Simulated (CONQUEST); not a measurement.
# Converge calculation, with input and output: PtSe₂

PtSe₂ (P1, 6 atoms in the cell), computed with Kohn-Sham DFT of a periodic cell, LDA, PseudoDojo NC LDA, no spin polarisation (CONQUEST 1.3).

The structure derives from an entry of the Crystallography Open Database. It belongs to a series of runs on one base structure; here: grid_cutoff = 60.

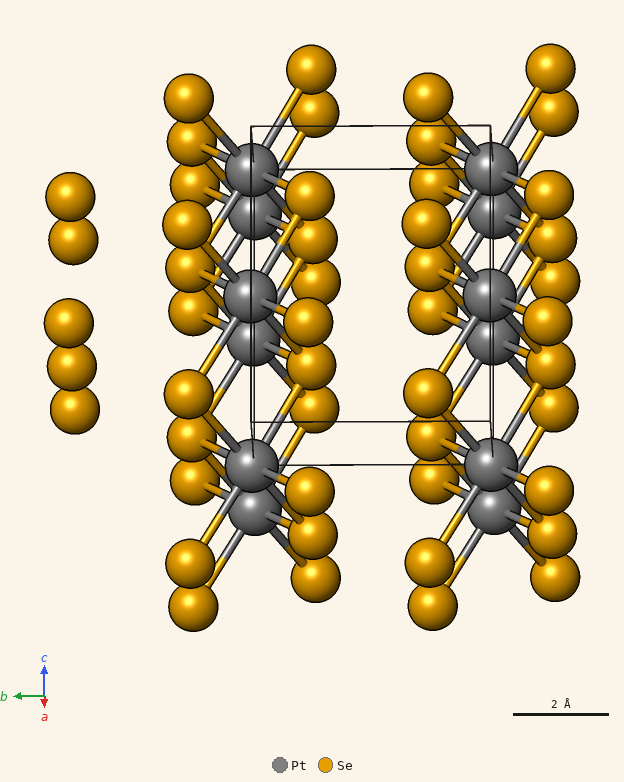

Fig. 1: The structure (ball-and-stick view of the cell of the calculation, repeated 2 × 2 × 1, seen at an oblique angle; bonded neighbours outside the cell are drawn too). Near neighbours in the crystal (not all of them lie inside the picture): Pt has 6 Se at 2.39 to 2.61 Å; Se has 3 Pt at 2.39 to 2.61 Å.

Input
```
IO.Title PtSe2
IO.Coordinates coords.dat
IO.FractionalAtomicCoords T
IO.Iprint 2
IO.Iprint_init 1
General.NumberOfSpecies 2
General.PseudopotentialType hamann
AtomMove.TypeOfRun static
AtomMove.FullStress T
Grid.GridCutoff 60
DM.SolutionMethod diagon
Diag.MPMesh T
Diag.GammaCentred T
Diag.MPMeshX 5
Diag.MPMeshY 4
Diag.MPMeshZ 3
Diag.kT 0.00183747
minE.SCTolerance 1e-6
SC.MaxIters 100
IO.AtomChargeOutput T
%block ChemicalSpeciesLabel
1 195.080 Pt
2 78.960 Se
%endblock
```

Launch command:
```bash
OMP_NUM_THREADS=1 Conquest
```

Output
```
Simulation cell dimensions:     7.0373 a0 x     9.5658 a0 x    12.1890 a0

      Atomic coordinates (a0)
         Atom         X         Y         Z  Species
            1    3.3394    0.0867    6.0308        1
            2    6.8581    0.0867   12.1253        1
            3    0.0161    7.2816    4.1139        2
            4    3.5348    7.2816   10.2084        2
            5    0.0136    2.5477    8.1506        2
            6    3.5323    2.5477    2.0561        2

         Monkhorst-Pack mesh:   5 x   4 x   3 gamma-centred
        This calculation includes non-local pseudopotentials,
         with a maximum core radius of      7.20632768

    Job title: PtSe2
    Job to be run: static calculation

    Ground state search:
      Support functions represented with PAO basis
      1:1 PAO to SF mapping
      Non-spin-polarised electrons
      Solving for the K matrix using diagonalisation
      Using Fermi-Dirac smearing

    Integration grid size:     32 x   36 x   48

    Integration grid spacing:  0.220 a0 x 0.266 a0 x 0.254 a0

    Number of species:  2
    --------------------------------------------------------
    |   #  mass (au)  Charge (e)  SF Rad (a0)  NSF  Label  |
    --------------------------------------------------------
    |   1    195.080      18.000        7.706   19  Pt     |
    |   2     78.960      16.000        6.643   18  Se     |
    --------------------------------------------------------
          SCF tolerance:                 0.00000100
          SCF iterations:               100

    LibXC version:  6. 2. 2
    Using the LDA functional Slater exchange
    Using the LDA functional Perdew & Wang

           radial cut-off to be used is taken to be max PAO cut-off radius for this species:    7.206328

           greatest ang. mom. for making density from PAOs:  2

           radial cut-off to be used is taken to be max PAO cut-off radius for this species:    6.366323

           greatest ang. mom. for making density from PAOs:  2
    Minimum blocs/proc is      864. Maximum blocs/proc is      864
    set_atom_dens: In set_atomic_density, electrons :     100.000000000000
 matrix_size & matrix_size_padH =          110         110

    Screened ion int: energy:    -572.209206719088 Ha

    new_SC_potl: Starting.  Tolerance:  0.10000E-05

    PulayMixSC: Starting Pulay mixing, A_up =  0.500 A_dn =  0.500
    PulayMixSC: Spin non-polarised calculation.
          Harris-Foulkes Energy            :      -746.155757935372890 Ha
          GroundState Energy (E-(1/2)TS)   :      -746.155774083380948 Ha
          Free Energy (E-TS)               :      -746.155790231389119 Ha
          DFT Total Energy                 :      -745.907918003652640 Ha
          Total number of electrons        :        99.999999999999247
    PulayMixSC: Pulay iteration     1 residual:              0.23989E-02
          Harris-Foulkes Energy            :      -746.190127715609378 Ha
          GroundState Energy (E-(1/2)TS)   :      -746.190349692498444 Ha
          Free Energy (E-TS)               :      -746.190571669387396 Ha
          DFT Total Energy                 :      -745.768496467639238 Ha
          Total number of electrons        :       100.000035728272252
    PulayMixSC: Pulay iteration     2 residual:              0.19567E-02
          Harris-Foulkes Energy            :      -746.102427238048222 Ha
          GroundState Energy (E-(1/2)TS)   :      -746.102525421566838 Ha
          Free Energy (E-TS)               :      -746.102623605085455 Ha
          DFT Total Energy                 :      -746.063023391068555 Ha
          Total number of electrons        :       100.000045301842590
    PulayMixSC: Pulay iteration     3 residual:              0.87607E-03
          Harris-Foulkes Energy            :      -746.093618030090397 Ha
          GroundState Energy (E-(1/2)TS)   :      -746.093791127751047 Ha
          Free Energy (E-TS)               :      -746.093964225411696 Ha
          DFT Total Energy                 :      -746.093079087284423 Ha
          Total number of electrons        :       100.000067070441148
    PulayMixSC: Pulay iteration     4 residual:              0.73716E-04
          Harris-Foulkes Energy            :      -746.093565320742528 Ha
          GroundState Energy (E-(1/2)TS)   :      -746.093735865753047 Ha
          Free Energy (E-TS)               :      -746.093906410763452 Ha
          DFT Total Energy                 :      -746.093214737232984 Ha
          Total number of electrons        :       100.000068998975863
    PulayMixSC: Pulay iteration     5 residual:              0.50549E-04
          Harris-Foulkes Energy            :      -746.093484489185926 Ha
          GroundState Energy (E-(1/2)TS)   :      -746.093654607133431 Ha
          Free Energy (E-TS)               :      -746.093824725080822 Ha
          DFT Total Energy                 :      -746.093470942506997 Ha
          Total number of electrons        :       100.000069558027903
    PulayMixSC: Pulay iteration     6 residual:              0.12310E-04
          Harris-Foulkes Energy            :      -746.093478866039504 Ha
          GroundState Energy (E-(1/2)TS)   :      -746.093650267366797 Ha
          Free Energy (E-TS)               :      -746.093821668693977 Ha
          DFT Total Energy                 :      -746.093478375237396 Ha
          Total number of electrons        :       100.000069013137491
    PulayMixSC: Pulay iteration     7 residual:              0.28505E-05
          Harris-Foulkes Energy            :      -746.093478964748897 Ha
          GroundState Energy (E-(1/2)TS)   :      -746.093650145414927 Ha
          Free Energy (E-TS)               :      -746.093821326080956 Ha
          DFT Total Energy                 :      -746.093478957407569 Ha
          Total number of electrons        :       100.000068745404192
    PulayMixSC: Pulay iteration     8 residual:              0.71067E-06
    PulayMixSC: Reached SCF tolerance of  0.71067E-06 after      8 iterations
      | Number of electrons      =       100.000069
      |* band energy as 2Tr[K.H] =      -135.990265290054793 Ha
      |  screened ion-ion energy =      -572.209206719088229 Ha
      |  Ha correction           =         2.959946954693248 Ha
      |  XC correction           =       -40.853973687640085 Ha
      | GS Energy as E-(1/2)TS   =      -746.093650145414927 Ha
      | Free Energy as E-TS      =      -746.093821326080956 Ha
      |* Harris-Foulkes energy   =      -746.093478964748897 Ha
      |* DFT total energy        =      -746.093478957407569 Ha
      |  estimated accuracy      =        -0.000000007341328 Ha

    force: Forces on atoms (Ha/a0)
    force:  Atom   X              Y              Z
    force:     1   0.0336173569   0.0078006428   0.0198622810
    force:     2   0.0336173569   0.0078006428   0.0198622810
    force:     3  -0.0206633248  -0.0178460518  -0.0119303115
    force:     4  -0.0206633248  -0.0178460518  -0.0119303115
    force:     5  -0.0149305641   0.0085553221  -0.0065990704
    force:     6  -0.0149305641   0.0085553221  -0.0065990704

    force: Maximum force :        0.03361736(Ha/a0) on atom         1 in x direction
    force: Force Residual:        0.03062100 Ha/a0
    force: Total stress:         -4.12630599    -0.92455550    -0.57252390 GPa
                            -0.92455550    -2.30718318    -0.81258687
                            -0.57252390    -0.81258687    -3.52197323
    force: Average pressure:      3.31848747 GPa

    force: Finished force
    get_E_and_F: Change in energy during last step of electronic optimisation: -0.98709E-07

    BIBLIOGRAPHY: Please consider citing the following references in the conquest.bib file

    CONQUEST:         Bowler2002pt, Miyazaki2004, Nakata2020
    Basis:            Bowler2019
    DM:               Bowler:2006xr
    Pseudopotentials: Hamann2013, Bowler2019
    XC references from LibXC:
      P. A. M. Dirac.,  Math. Proc. Cambridge Philos. Soc. 26, 376 (1930)
```

File coords.dat
```
    7.0373400881     0.0000000000     0.0000000000
    0.0000000000     9.5657936429     0.0000000000
    0.0000000000     0.0000000000    12.1890305820
6
  0.4745245000   0.0090600000   0.4947745000 1 T T T
  0.9745245000   0.0090600000   0.9947745000 1 T T T
  0.0022850000   0.7612110000   0.3375070000 2 T T T
  0.5022850000   0.7612110000   0.8375070000 2 T T T
  0.0019370000   0.2663300000   0.6686840000 2 T T T
  0.5019370000   0.2663300000   0.1686840000 2 T T T
```

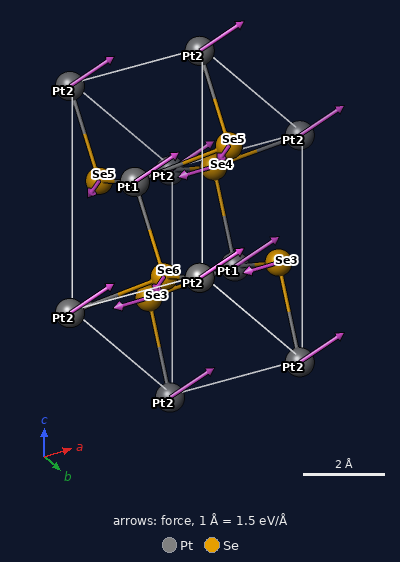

Fig. 2: Forces on the atoms as pink arrows (ball-and-stick view of the cell of the calculation, seen at an oblique angle; atoms are numbered from 1 in the order of the input). The largest act on Pt1, Pt2 (2.05 eV/Å); Se3, Se4 (1.53 eV/Å); Se5, Se6 (0.95 eV/Å). The geometry is not a stationary point of this energy.

Key numbers

- outcome: converged
- space group (tolerance 0.01 Å): P1 (1)
- electrons treated: 100
- free energy: −20302.2471 eV
- Fermi energy of the self-consistent step: −4.376 eV
- gap on the k-point mesh: none (metallic)
- pressure: 3.32 GPa
- largest force (length of the vector): 2.048 eV/Å
- hardware: 1 thread of AMD EPYC (Zen 5), 24 GiB of memory available, shared host
- wall time: 26 s
- peak memory: 0.53 GiB

Spin–orbit coupling is left out, which matters for Pt.
